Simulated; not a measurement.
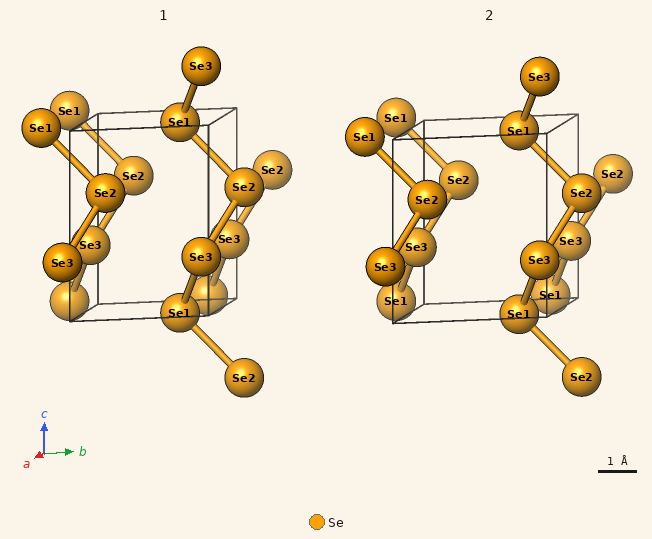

Two geometries of a crystal of Se (set up in P3_121), drawn at one scale. One is the start of a relaxation, the other its converged end. A ball-and-stick model of the cell of the calculation, seen slightly off an axis.

The calculation used an electronic-structure code, Kohn-Sham DFT of a periodic cell, PBEsol with D4, built-in PAW. Set-up: plane-wave cutoff 420 eV; k-point mesh 7 × 7 × 6; occupations fermi-dirac; smearing width 0.05 eV; no spin polarisation; cell and atoms relaxed; force threshold 0.01 eV/Å; at most 40 steps.

> Which of the two is the end point?

Structure 1 is the relaxed one. The run lets cell and atoms move. Over 6 accepted moves (7 points after the start) the energy falls by 54.2 meV per atom. Largest force component: 0.28 eV/Å at the start, 0.00078 eV/Å at the end. Pressure: −0.97 GPa at the start and −0.02 GPa at the end. The SCF was repeated once at an unchanged geometry on a basis and grid sized afresh for the cell, which shifted the energy by 0.3 meV per atom at most. The largest moves relative to the cell, 0.13 Å, are those of Se1, Se2 and Se3. Se3 goes along +a. The drawn cell changes as follows: a = b 4.366 → 3.926 Å (−10.1 %), c 4.954 → 5.139 Å (+3.7 %); the volume changes by −16.1 %. Among the contacts that change: Se1–Se2 3.436 → 3.083 Å, Se1–Se2 (another image) 2.373 → 2.450 Å. The space group stays P3_121 (No. 152).

The PBEsol+D4 cell relaxation behind this (3 atoms in its input) took 32 s of wall time on 2 threads of Arm Neoverse V1, with a peak memory of 0.36 GiB. Command: `dft run input.yaml --threads 2 --pin off --max-ram 5120MiB --backend cpu --events-out ev --progress --plain --runs-dir out`. The host was shared, and the program was a development build.
